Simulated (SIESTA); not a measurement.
## AlIr: 7 runs along one coordinate

System: AlIr (Pm-3m, 2 atoms in the cell).
Method: Kohn-Sham DFT of a periodic cell, LDA, PseudoDojo 0.4 standard, converted to PSML, no spin polarisation (SIESTA 5.4.2).

The 7 runs differ only in the geometry, by an even scaling of the cell at fixed fractional positions. The structure derives from a Materials Project entry.

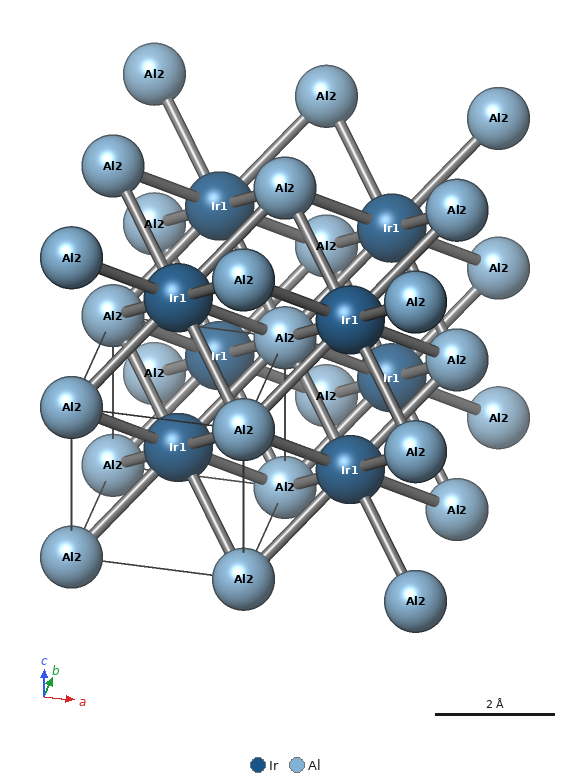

Figure 1. The structure of run 4 (ball-and-stick view of the cell of the calculation, repeated 2 × 2 × 2, seen at an oblique angle; atoms are numbered from 1 in the order of the input). An atom can appear more than once, as a periodic image.

## Input of run 4
```
SystemName                      AlIr
SystemLabel                     AlIr
NumberOfSpecies                 2
NumberOfAtoms                   2
%block ChemicalSpeciesLabel
  1  77 Ir
  2  13 Al
%endblock ChemicalSpeciesLabel

LatticeConstant                 1.0 Ang
%block LatticeVectors
     2.9945548500     0.0000000000     0.0000000000
     0.0000000000     2.9945548500     0.0000000000
     0.0000000000     0.0000000000     2.9945548500
%endblock LatticeVectors
AtomicCoordinatesFormat         Fractional
%block AtomicCoordinatesAndAtomicSpecies
     0.5000000000     0.5000000000     0.5000000000  1  Ir
     0.0000000000     0.0000000000     0.0000000000  2  Al
%endblock AtomicCoordinatesAndAtomicSpecies

%block kgrid.MonkhorstPack
    9   0   0  0.0
    0   9   0  0.0
    0   0   9  0.0
%endblock kgrid.MonkhorstPack
XC.Functional                   LDA
XC.Authors                      PW92
PAO.BasisSize                   DZP
PAO.EnergyShift                 0.003 Ry
Mesh.Cutoff                     800 Ry
OccupationFunction              FD
ElectronicTemperature           0.05 eV
MaxSCFIterations                120
SCF.MustConverge                false
SCF.Mixer.Method                Pulay
SCF.Mixer.Weight                0.25
SCF.Mixer.History               8
SCF.DM.Tolerance                5.0e-05
SCF.H.Tolerance                 1.0e-03 eV
WriteForces                     true
Charge.Mulliken                 end
BandLinesScale                  ReciprocalLatticeVectors
%block BandLines
    1    0.000000   0.000000   0.000000  \Gamma
   11    0.000000   0.500000   0.000000  X
   11    0.500000   0.500000   0.000000  M
   15    0.000000   0.000000   0.000000  \Gamma
   18    0.500000   0.500000   0.500000  R
   15    0.000000   0.500000   0.000000  X
    1    0.500000   0.500000   0.000000  M
   11    0.500000   0.500000   0.500000  R
%endblock BandLines
%block PAO.Basis
  Ir 5
  n=5 0 2
    2.793 0.000
  n=6 0 2
    6.562 0.000
  n=5 1 2
    3.326 0.000
  n=6 1 1
    6.562
  n=5 2 2
    5.613 0.000
%endblock PAO.Basis
```

Command:
```bash
siesta AlIr.fdf > AlIr.out 2>&1
```

Lattice vectors (Å) and fractional positions of run 4:
```
   2.994555    0.000000    0.000000
   0.000000    2.994555    0.000000
   0.000000    0.000000    2.994555
Ir  0.500000  0.500000  0.500000
Al  0.000000  0.000000  0.000000
```

Run 6 has the same physical settings and fractional positions; its lattice vectors (Å) are:
```
   3.033961    0.000000    0.000000
   0.000000    3.033961    0.000000
   0.000000    0.000000    3.033961
```

## Results, with one run withheld

| run | volume per atom (Å³) | free energy per atom, from the lowest run given (meV) | pressure (GPa) |
| --- | --- | --- | --- |
| 1 | 12.621 | 13.90 | 10.30 |
| 2 | 12.890 | 2.01 | 4.04 |
| 3 | 13.158 | 0.00 | −1.45 |
| 4 | 13.427 | 6.60 | −6.33 |
| 5 | 13.695 | 20.97 | −10.70 |
| 6 | 13.964 | ? | ? |
| 7 | 14.232 | 69.44 | −17.89 |

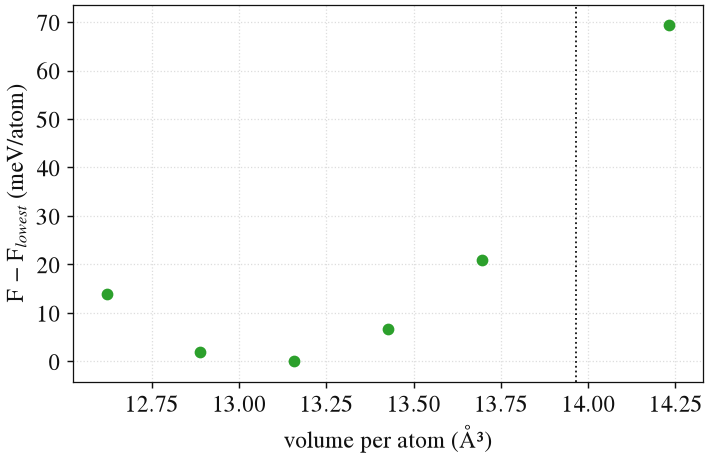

Figure 2. Free energy per atom of the runs given; the dotted line marks run 6.

What should run 6 give?

A cubic polynomial in V^(−2/3) (the Birch–Murnaghan form), fitted to the 6 runs given, misses them by at most 0.03 meV per atom. With x = V^(−2/3) − 0.17796 Å⁻², it reads F = 3.0105 − 3147.2 x + 7.2865e+05 x² + 1.6756e+06 x³ (meV per atom). At run 6 it gives 42.21 meV per atom, and the run itself gives 42.19. The slope of the fit gives a pressure −dF/dV of −14.54 GPa there, and the run prints −14.50 GPa. The fit has its minimum at 13.083 Å³ per atom, where V d²F/dV² gives 261 GPa: the bulk modulus at this level, since symmetry fixes the shape and the positions.

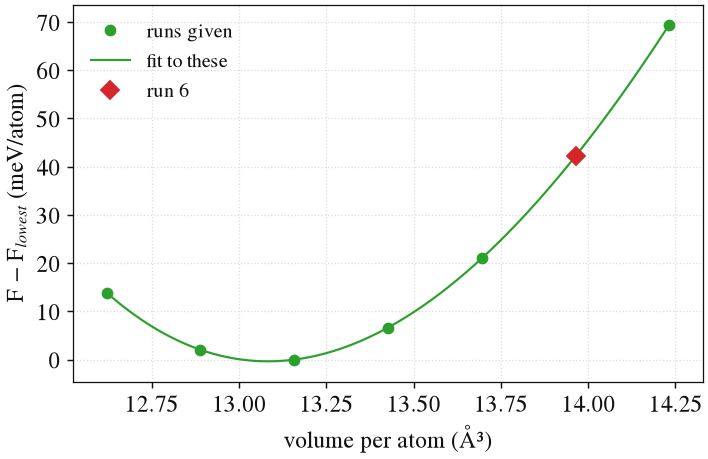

Figure 3. The fit and the withheld run.

## Some lines of the output (run 6)
```
[...]
outcell: Cell volume (Ang**3)        :     27.9274
stepf: Fermi-Dirac step function
siesta: Etot    =     -3187.512107
siesta: FreeEng =     -3187.514190
        iscf     Eharris(eV)        E_KS(eV)     FreeEng(eV)     dDmax    Ef(eV) dHmax(eV)
siesta: E_KS(eV) =            -3193.9353
siesta: E_KS - E_eggbox =     -3193.9353
siesta: Etot    =     -3193.935315
siesta: FreeEng =     -3193.940500
siesta:         Fermi =      -4.500605
siesta: Cell volume =         27.927378 Ang**3
    Orbital volume contribution        =           2.561620 eV
```

Notes: Points of doubt noted for this run: mulliken charges of long orbitals; valence orbitals made in semicore potential. Spin–orbit coupling is left out, which matters for Ir. With a small basis of atomic orbitals these values can differ much from converged plane-wave results.

Wall times with 2 atoms in the input: LDA band structure, 82 s on one thread of Intel Xeon 6975P-C (Granite Rapids); LDA single point (6 runs), 1.8 to 2.2 min each on one thread of Arm Neoverse V1. Each time covers all that its run computed. The hosts were shared with other jobs, which can slow a run.
